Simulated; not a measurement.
```xyz
12
Lattice="5.6528 0.0000 0.0000 -2.8264 4.8955 0.0000 0.0000 0.0000 7.2725" Properties=species:S:1:pos:R:3 pbc="T T T"
La    0.0000    0.0000    0.0000
La    0.0000    0.0000    3.6362
Si    0.0000    3.2637    0.0000
Si    2.8264    1.6318    3.6362
Si    2.8264    1.6318    0.0000
Si    0.0000    3.2637    3.6362
Ru    2.7112    0.0000    1.8181
Ru    1.3556    2.3480    5.4544
Ru   -1.3556    2.3480    1.8181
Ru    2.9416    0.0000    5.4544
Ru    1.4708    2.5475    1.8181
Ru   -1.4708    2.5475    5.4544
```

Space group P6₃/mcm; started from the LaSi2Ru3 prototype; computed without spin polarisation.

The calculation used an electronic-structure code, DFT PBE, scalar-relativistic, plane waves, PAW.

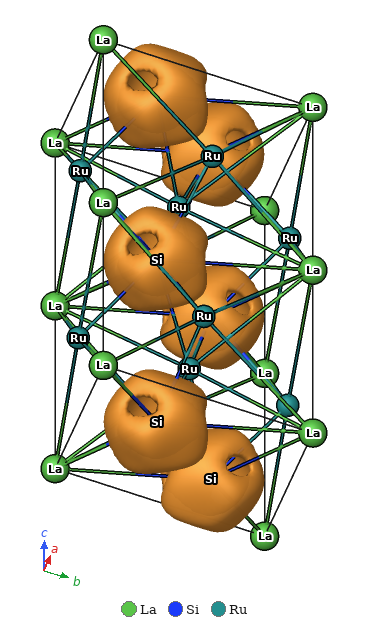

LaSi2Ru3. Isosurface of the electron localisation function at 0.6 (orange), seen at an oblique angle. Only the valence region is drawn (cores and ρ < 0.01 e/Å³ removed). Sticks mark near contacts.

In a PAW calculation such maps are meaningful between the atoms, not at the nuclei.

Describe the localisation domains.

At this value the surface marks out four regions wrapped around Si (the valence shell of each), counted in one cell of 12 atoms. Regions shared between cells count once.

Values along the shortest contacts:
Si–Ru (2.45 Å): the ELF peaks at about 0.65 in the valence shell of Si, 0.9 Å from its nucleus, and is about 0.40 at the midpoint. La–Si (3.26 Å): the ELF peaks at about 0.55 in the valence shell of Si, 0.9 Å from its nucleus, and drops to about 0.10 between the two atoms; no localised pair shows between them.

Cost: the PBE single point behind this (12 atoms in its input) took 56 s of wall time on 4 threads of AMD EPYC 7R43 (Zen 3), with a peak memory of 1.6 GiB. Command: `dft run input.yaml --threads 4 --pin off --max-ram 8192MiB --backend cpu --events-out ev --progress --plain --runs-dir out`. The host was shared, so the time is rough. The program was a development build.
